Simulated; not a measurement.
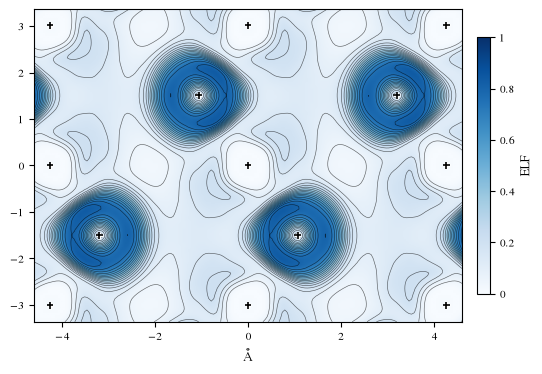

The electron localisation function on a plane through atoms (crosses mark nuclei in the plane).

The calculation used an electronic-structure code, Kohn-Sham DFT of a periodic cell, PBE, all-electron PAW datasets made for the crystal.

Candidates:
A. Cu₂O, a = 4.26 Å, b = 4.26 Å, c = 4.26 Å, α = 90.00°, β = 90.00°, γ = 90.00°. Space group Pn-3m; computed pressure about 3 GPa in this cell.
B. TiAl, a = 3.18 Å, b = 3.18 Å, c = 3.18 Å, α = 90.00°, β = 90.00°, γ = 90.00°. Space group Pm-3m; a cell that goes back to a database of computed crystals (as listed there, or changed since), not necessarily the ambient phase.
C. GaAs, a = 3.99 Å, b = 3.99 Å, c = 6.59 Å, α = 90.00°, β = 90.00°, γ = 120.00°. Space group P6₃mc; a cell that goes back to a database of computed crystals (as listed there, or changed since), not necessarily the ambient phase; computed pressure about 3 GPa in this cell.

### Which system is this?

Candidate A: Cu₂O on the (011̄) plane of the conventional cell, which holds Cu and O. Cu–O (1.84 Å): the ELF peaks at about 0.85 in the valence shell of O, 0.6 Å from its nucleus, and is about 0.25 at the midpoint (no localised pair shows between them).

Run times: 3 timed runs behind this (inputs of 2 to 6 atoms) took 8.5 to 19 s of wall time each, on 1 to 4 threads of Arm Neoverse V2 or Intel Xeon at 2.5 GHz (Skylake/Cascade Lake). Among them: PBE single point, 12 s on one thread. The hosts were shared, and the program was a development build.
